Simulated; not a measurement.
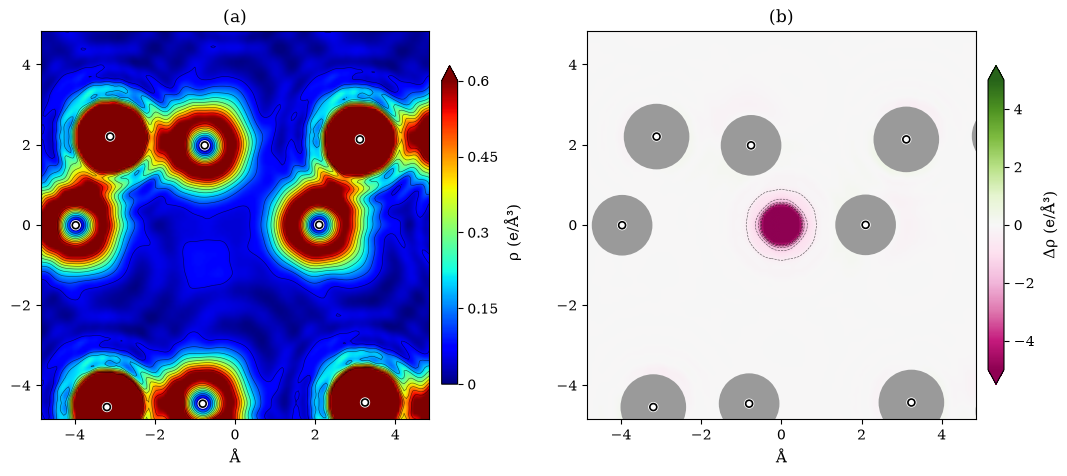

A point defect in GaP, in a 48-site supercell (relaxed): (a) valence pseudo-density and (b) its difference from the perfect crystal, on a plane through the defect site (centre) and two of its neighbours; periodic copies of the defect may show near the edges. Circles mark nuclei; grey discs cover the cores in (b).

Host space group P6_3mc; k mesh 2×2×2, Gaussian smearing of 0.05 eV; spin-polarised. The host cell comes from a database of computed structures, not from a measurement. Periodic copies of the defect are only 9.2 Å apart, so its states may overlap. The defect started at one place with small seeded moments; other sites and spin states weren't tried.

Computed with DFT PBE, scalar-relativistic, plane waves, PAW.

### Which defect is it: a gallium vacancy, a phosphorus vacancy or interstitial Li?

A gallium vacancy: the site holds no atom, and the density that its bonds or shells gave is missing. Counted by group (filled d shells left out), the cell holds 3 valence electrons fewer than the perfect one, and a moment of 1.3 μB.

Run times: 2.8 min (neutral defect) and 9.7 s (perfect supercell), on 8 threads of Arm Neoverse V2, with other jobs on the host.
